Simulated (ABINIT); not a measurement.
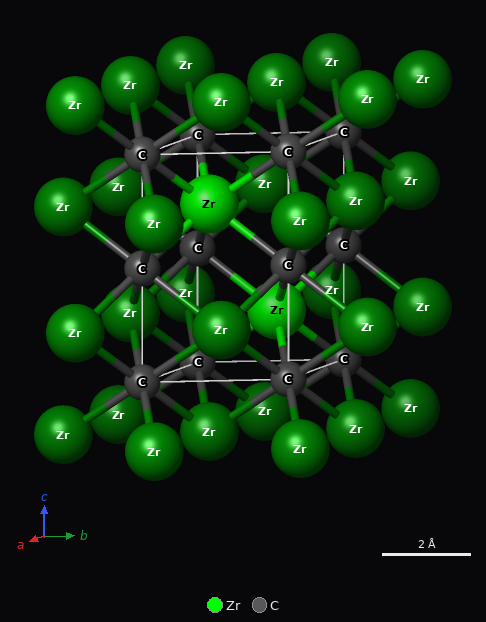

**Figure 1.** The structure as given in the input (ball-and-stick view of the cell of the calculation, seen slightly off an axis; neighbours outside the cell are drawn fainter). Near neighbours in the crystal (not all of them lie inside the picture): Zr has 6 C at 2.36 Å; C has 6 Zr at 2.36 Å.

# Run report: ZrC, optical-spectrum calculation (part 1 of 2)

The run: optical-spectrum calculation of ZrC (P6₃/mmc, 4 atoms in the cell). Method and program: Kohn-Sham DFT of a periodic cell, PBEsol, PseudoDojo NC SR PBEsol v0.4.1 standard, no spin polarisation (ABINIT 10.8.3).

The structure derives from a Materials Project entry.

Input file:
```
# Datasets
ndtset 3

# Pseudopotentials
pp_dirpath "./"
pseudos "Zr.upf, C.upf"

# Structure
acell 3.3914762718 3.3914762718 5.290053 Angstrom
rprim
     1.0000000000     0.0000000000     0.0000000000
    -0.5000000000     0.8660254038     0.0000000000
     0.0000000000     0.0000000000     1.0000000000
ntypat 2
znucl 40 6
natom 4
typat 1 1 2 2
xred
            2/3            1/3            3/4
            1/3            2/3            1/4
            0.0            0.0            1/2
            0.0            0.0            0.0

# Plane-wave basis
ecut 1006.821291 eV

# k points
ngkpt 10 10 6
nshiftk 1
shiftk 0.0 0.0 0.5
istwfk *1

# Exchange and correlation
ixc -116133

# Bands and occupations
occopt 3
tsmear 0.00183747

# SCF cycle
nstep 80

# Output
iomode 3
prteig 0
prtebands 0

# Dataset 1: ground state
nband1 20
tolvrs1 1.0e-12
prtden1 1
prtwf1 0
kptopt1 1

# Dataset 2: empty bands at fixed density
iscf2 -3
getden2 1
nband2 26
nbdbuf2 4
tolwfr2 1.0e-12
nstep2 120
prtden2 0
kptopt2 1

# Dataset 3: wave functions and velocity matrix elements in the full zone
optdriver3 8
wfk_task3 "wfk_optics_fullbz"
getwfk3 2
nband3 22
kptopt3 1
prtevk3 1
inclvkb3 2
```

File optic.abi:
```
&FILES
 ddkfile_1 = 'runo_DS3_1_EVK.nc',
 ddkfile_2 = 'runo_DS3_2_EVK.nc',
 ddkfile_3 = 'runo_DS3_3_EVK.nc',
 wfkfile = 'runo_DS3_WFK.nc'
/
&PARAMETERS
 broadening = 0.001837,
 domega = 0.002,
 maxomega = 0.8,
 scissor = 0.000000,
 tolerance = 0.002
/
&COMPUTATIONS
 num_lin_comp = 2,
 lin_comp = 11,33,
 num_nonlin_comp = 0
/
```

Hardware: 1 thread of Intel Xeon @ 2.50GHz (Skylake/Cascade Lake), 189 GiB of memory available, shared host.

Command:
```bash
abinit run.abi > log 2>&1
optic optic.abi > optic.log 2>&1
```

What the program printed:
```
.Version 10.8.3 of ABINIT
 DATASET    1 : space group P6_3/m m c (#194); Bravais hP (primitive hexag.)
================================================================================
 Values of the parameters that define the memory need for DATASET  1.
     intxc =       0    ionmov =       0      iscf =       7    lmnmax =       6
     lnmax =       6     mgfft =      60  mpssoang =       3    mqgrid =    3001
     natom =       4  nloc_mem =       1    nspden =       1   nspinor =       1
    nsppol =       1      nsym =      24    n1xccc =    2501    ntypat =       2
    occopt =       3   xclevel =       2
       mpw =        3848          nfft =       77760          nkpt =          42
================================================================================
================================================================================

 DATASET    2 : space group P6_3/m m c (#194); Bravais hP (primitive hexag.)
================================================================================
 Values of the parameters that define the memory need for DATASET  2.
     intxc =       0    ionmov =       0      iscf =      -3    lmnmax =       6
     lnmax =       6     mgfft =      60  mpssoang =       3    mqgrid =    3001
     natom =       4  nloc_mem =       1    nspden =       1   nspinor =       1
    nsppol =       1      nsym =      24    n1xccc =    2501    ntypat =       2
    occopt =       3   xclevel =       2
       mpw =        3848          nfft =       77760          nkpt =          42
================================================================================
================================================================================

 DATASET    3 : space group P6_3/m m c (#194); Bravais hP (primitive hexag.)
================================================================================
 Values of the parameters that define the memory need for DATASET  3.
     intxc =       0    ionmov =       0      iscf =       7    lmnmax =       6
     lnmax =       6     mgfft =      60  mpssoang =       3    mqgrid =    3001
     natom =       4  nloc_mem =       1    nspden =       1   nspinor =       1
    nsppol =       1      nsym =      24    n1xccc =    2501    ntypat =       2
    occopt =       3   xclevel =       2
       mpw =        3848          nfft =       77760          nkpt =          42
================================================================================
================================================================================

--------------------------------------------------------------------------------
------------- Echo of variables that govern the present computation ------------
--------------------------------------------------------------------------------
 -outvars: echo values of preprocessed input variables --------
            acell      6.4089613162E+00  6.4089613162E+00  9.9967513615E+00 Bohr
              amu      9.12240000E+01  1.20110000E+01
             ecut      3.70000000E+01 Hartree
           getden1          0
           getden2          1
           getden3          0
           getwfk1          0
           getwfk2          0
           getwfk3          2
             iscf1          7
             iscf2         -3
             iscf3          7
              ixc     -116133
           jdtset        1    2    3
         kptrlatt       10    0    0      0   10    0      0    0    6
          kptrlen      5.99805082E+01
            natom           4
            nband1         20
            nband2         26
            nband3         22
           nbdbuf1          0
           nbdbuf2          4
           nbdbuf3          0
           ndtset           3
            ngfft          36      36      60
             nkpt          42
            nstep1         80
            nstep2        120
            nstep3         80
             nsym          24
           ntypat           2
           occopt           3
        optdriver1          0
        optdriver2          0
        optdriver3          8
           prtden1          1
           prtden2          0
           prtden3          1
        prtebands           0
           prteig           0
           prtevk1          0
           prtevk2          0
           prtevk3          1
            prtwf1          0
            prtwf2          1
            prtwf3          1
            rprim      1.0000000000E+00  0.0000000000E+00  0.0000000000E+00
                      -5.0000000000E-01  8.6602540380E-01  0.0000000000E+00
                       0.0000000000E+00  0.0000000000E+00  1.0000000000E+00
           shiftk      0.00000000E+00  0.00000000E+00  5.00000000E-01
          spgroup         194
           tolvrs1     1.00000000E-12
           tolvrs2     0.00000000E+00
           tolvrs3     0.00000000E+00
           tolwfr1     0.00000000E+00
           tolwfr2     1.00000000E-12
           tolwfr3     0.00000000E+00
           tsmear      1.83747000E-03 Hartree
            typat      1  1  2  2
         wfk_task1          0
         wfk_task2          0
         wfk_task3          7
           xangst      1.6957381359E+00  9.7903486925E-01  3.9675397500E+00
                       2.8217776101E-16  1.9580697385E+00  1.3225132500E+00
                       0.0000000000E+00  0.0000000000E+00  2.6450265000E+00
                       0.0000000000E+00  0.0000000000E+00  0.0000000000E+00
            xcart      3.2044806581E+00  1.8501077706E+00  7.4975635212E+00
                       5.3323868714E-16  3.7002155412E+00  2.4991878404E+00
                       0.0000000000E+00  0.0000000000E+00  4.9983756808E+00
                       0.0000000000E+00  0.0000000000E+00  0.0000000000E+00
             xred      6.6666666667E-01  3.3333333333E-01  7.5000000000E-01
                       3.3333333333E-01  6.6666666667E-01  2.5000000000E-01
                       0.0000000000E+00  0.0000000000E+00  5.0000000000E-01
                       0.0000000000E+00  0.0000000000E+00  0.0000000000E+00
            znucl       40.00000    6.00000

================================================================================

 chkinp: Checking input parameters for consistency, jdtset=   1.

 chkinp: Checking input parameters for consistency, jdtset=   2.

 chkinp: Checking input parameters for consistency, jdtset=   3.

================================================================================
== DATASET  1 ==================================================================

--- !DatasetInfo
iteration_state: {dtset: 1, }
dimensions: {natom: 4, nkpt: 42, mband: 20, nsppol: 1, nspinor: 1, nspden: 1, mpw: 3848, }
cutoff_energies: {ecut:  37.0, pawecutdg:  -1.0, }
electrons: {nelect:   3.20000000E+01, charge:   0.00000000E+00, occopt:   3.00000000E+00, tsmear:   1.83747000E-03, }
meta: {optdriver: 0, ionmov: 0, optcell: 0, iscf: 7, paral_kgb: 0, }
...

 Real(R)+Recip(G) space primitive vectors, cartesian coordinates (Bohr,Bohr^-1):
 R(1)=  6.4089613  0.0000000  0.0000000  G(1)=  0.1560315  0.0900848  0.0000000
 R(2)= -3.2044807  5.5503233  0.0000000  G(2)=  0.0000000  0.1801697  0.0000000
 R(3)=  0.0000000  0.0000000  9.9967514  G(3)=  0.0000000  0.0000000  0.1000325
 Unit cell volume ucvol=  3.5560251E+02 bohr^3
 Angles (23,13,12)=  9.00000000E+01  9.00000000E+01  1.20000000E+02 degrees

 getcut: wavevector=  0.0000  0.0000  0.0000  ngfft=  36  36  60
         ecut(hartree)=     37.000   => boxcut(ratio)=   2.05139

--- Pseudopotential description ------------------------------------------------
- pspini: atom type   1  psp file is ./Zr.upf
  40.00000  12.00000  180301                  znucl, zion, pspdat
12 -116133 2 -1 1604                          pspcod,pspxc,lmax,lloc,mmax
     nproj     2     2     2

- pspini: atom type   2  psp file is ./C.upf
   6.00000   4.00000  180301                  znucl, zion, pspdat
12 -116133 1 -1 1248                          pspcod,pspxc,lmax,lloc,mmax
     nproj     2     2     0

   1.48714228E+03                                ecore*ucvol(ha*bohr**3)
--------------------------------------------------------------------------------

================================================================================

--- !BeginCycle
iteration_state: {dtset: 1, }
solver: {iscf: 7, nstep: 80, nline: 4, wfoptalg: 0, }
tolerances: {tolvrs: 1.00E-12, }
...

     iter   Etot(hartree)      deltaE(h)  residm     vres2
 ETOT  1  -112.94200210578    -1.129E+02 7.454E-02 1.452E+03
 ETOT  2  -112.80067799928     1.413E-01 5.658E-02 2.318E+03
 ETOT  3  -113.31410607964    -5.134E-01 7.846E-03 2.853E+00
 ETOT  4  -113.31540742869    -1.301E-03 3.314E-03 6.358E-01
 ETOT  5  -113.31554665036    -1.392E-04 1.057E-03 2.130E-01
 ETOT  6  -113.31559171361    -4.506E-05 2.605E-03 2.288E-02
 ETOT  7  -113.31559723800    -5.524E-06 9.118E-04 4.611E-04
 ETOT  8  -113.31559734713    -1.091E-07 1.873E-03 2.017E-06
 ETOT  9  -113.31559734778    -6.575E-10 3.761E-04 7.374E-09
 ETOT 10  -113.31559734779    -3.467E-12 7.159E-04 1.189E-09
 ETOT 11  -113.31559734779    -8.384E-13 1.364E-04 1.161E-10
 ETOT 12  -113.31559734779     2.416E-13 2.247E-04 1.357E-12
 ETOT 13  -113.31559734779     1.108E-12 9.358E-05 2.980E-15

 At SCF step   13       vres2   =  2.98E-15 < tolvrs=  1.00E-12 =>converged.

 Cartesian components of stress tensor (hartree/bohr^3)
  sigma(1 1)=  2.75288887E-04  sigma(3 2)=  0.00000000E+00
  sigma(2 2)=  2.75288887E-04  sigma(3 1)=  0.00000000E+00
  sigma(3 3)=  2.50940459E-04  sigma(2 1)=  0.00000000E+00

--- !ResultsGS
iteration_state: {dtset: 1, }
comment   : Summary of ground state results
lattice_vectors:
- [  6.4089613,   0.0000000,   0.0000000, ]
- [ -3.2044807,   5.5503233,   0.0000000, ]
- [  0.0000000,   0.0000000,   9.9967514, ]
lattice_lengths: [   6.40896,    6.40896,    9.99675, ]
lattice_angles: [ 90.000,  90.000, 120.000, ] # degrees, (23, 13, 12)
lattice_volume:   3.5560251E+02
convergence: {deltae:  1.108E-12, res2:  2.980E-15, residm:  9.358E-05, diffor: null, }
etotal    :  -1.13315597E+02
entropy   :   0.00000000E+00
fermie    :   4.22439948E-01
cartesian_stress_tensor: # hartree/bohr^3
- [  2.75288887E-04,   0.00000000E+00,   0.00000000E+00, ]
- [  0.00000000E+00,   2.75288887E-04,   0.00000000E+00, ]
- [  0.00000000E+00,   0.00000000E+00,   2.50940459E-04, ]
pressure_GPa:  -7.8605E+00
xred      :
- [  6.6667E-01,   3.3333E-01,   7.5000E-01, Zr]
- [  3.3333E-01,   6.6667E-01,   2.5000E-01, Zr]
- [  0.0000E+00,   0.0000E+00,   5.0000E-01,  C]
- [  0.0000E+00,   0.0000E+00,   0.0000E+00,  C]
cartesian_forces: # hartree/bohr
- [ -1.68055015E-28,  -9.70266081E-29,  -1.05215635E-31, ]
- [  1.68055015E-28,   9.70266081E-29,   1.05215635E-31, ]
- [ -0.00000000E+00,  -0.00000000E+00,  -0.00000000E+00, ]
- [ -0.00000000E+00,  -0.00000000E+00,  -0.00000000E+00, ]
force_length_stats: {min:   0.00000000E+00, max:   1.94053245E-28, mean:   9.70266223E-29, }
...
```

The ABINIT run behind this (4 atoms in its input) took 12 min on one thread of Intel Xeon at 2.5 GHz (Skylake/Cascade Lake). The machine was shared with other jobs.
